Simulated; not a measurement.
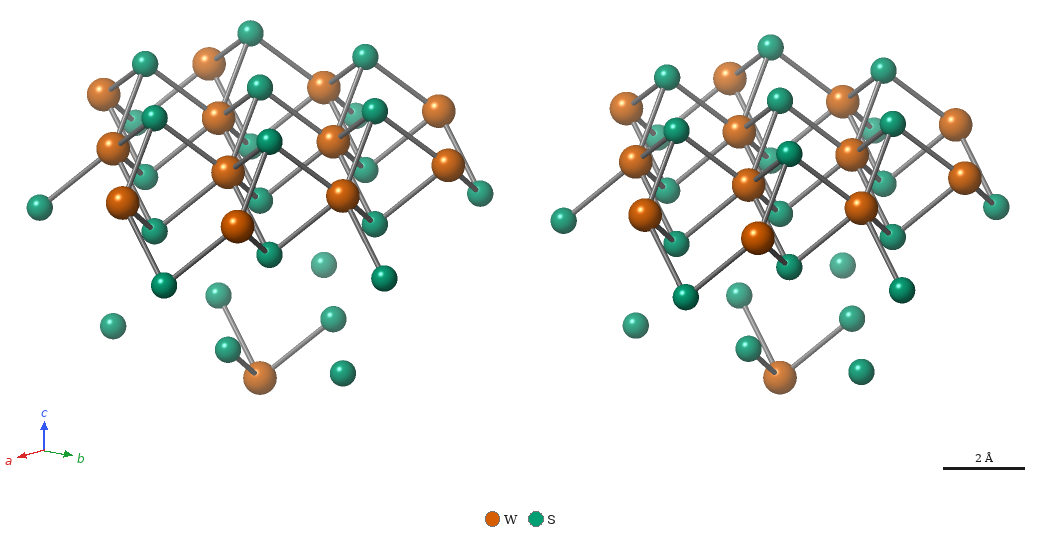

Two geometries of solid WS₂ (set up in P3m1), drawn at one scale. One is the start of a relaxation, the other its converged end. The picture is a ball-and-stick view of the atoms within 5.8 Å of the atom that moves most (axes of the 3 × 2 repeat of the cell, outlined in the plane, without the vacuum), seen from a free direction.

Method: Kohn-Sham DFT of a periodic cell, LDA, built-in PAW. Settings: plane-wave cutoff 420 eV; k-point mesh 10 × 10 × 1; occupations fermi-dirac; smearing width 0.05 eV; no spin polarisation; cell and atoms relaxed; force threshold 0.01 eV/Å; at most 40 steps.

> Which of the two is the end point?

The right one is the relaxed one. The run lets cell and atoms move. The largest moves relative to the cell and the layer's centre, 0.37 Å, are those of W and S atoms. Largest moves by element: S 0.37 Å, W 0.36 Å. In the plane the drawn cell goes a 9.549 → 9.379 Å (−1.8 %), b 6.366 → 6.253 Å (−1.8 %). Among the contacts that change: W–W 3.183 → 3.126 Å, S–W 2.411 → 2.387 Å. Within 0.06 Å the space group is P-6m2 at the start and P-6m2 at the end; at a tighter tolerance it can be lower. After 3 accepted moves (5 points after the start) the energy has fallen by 17.6 meV per atom. Largest force component: 0.4 eV/Å at the start, 0.0023 eV/Å at the end. The line search rejected the trial step at point 1 of the run, counted from 0. At 1 point the geometry stayed and the basis and grid were re-selected for the new cell (energy shift of 0.2 meV per atom at most each time). At step 1 the optimiser overshot: the energy rose above the start, and later steps came back.

Limits of the set-up: without a dispersion correction the spacing of layers or molecules that only dispersion holds together is unreliable.

The LDA cell relaxation behind this (9 atoms in its input) took 30 s of wall time on 4 threads of Arm Neoverse V2, with a peak memory of 0.63 GiB. The command was `dft run input.yaml --threads 4 --pin off --max-ram 11264MiB --backend cpu --events-out ev --progress --plain --runs-dir out`. The host was shared, and the program was a development build.
